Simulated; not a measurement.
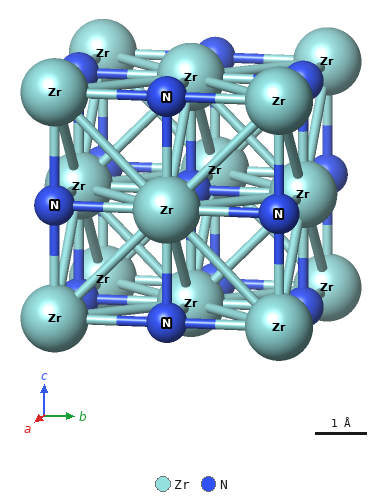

Phonons of solid ZrN relaxed at −3 GPa, space group Fm-3m (No. 225), at the zone centre. The picture is a ball-and-stick view of the conventional cell (4 times the calculation's cell), seen slightly off an axis. Lengths and directions refer to the drawn axes.

Method: DFT LDA, scalar-relativistic, plane waves, PAW. Settings: plane-wave cutoff 420 eV; k-point mesh 16 × 16 × 16; occupations fermi dirac; smearing width 0.15 eV; target pressure -3 GPa; no spin polarisation.

The frequencies depend somewhat on the k-mesh and the smearing.

Q: List the optical modes.

A: The calculation's cell holds 2 atoms, so there are 3 optical modes, in 1 level. The optical modes span T₁u. No level is unstable.

| level | symmetry | frequency (cm⁻¹) | activity |
| --- | --- | --- | --- |
| 1 | T₁u | 501 | infrared-active |

The crystal is a metal, so free carriers screen the infrared response.

The displacement patterns (one member of each degenerate set):

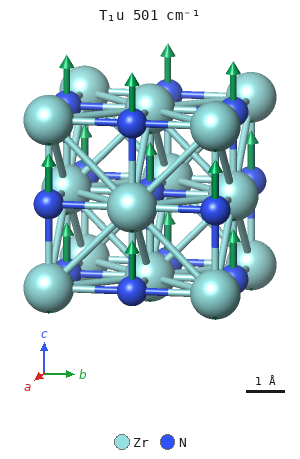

Cost: the LDA phonon run behind this needed 72 s of wall time on one thread of AMD EPYC 7571, with a peak memory of 0.68 GiB. Launch command: `dft run input.yaml --threads 1 --pin off --max-ram 3072MiB --backend cpu --events-out ev --progress --plain --runs-dir out`. The host was shared with other jobs. The program was a development build.
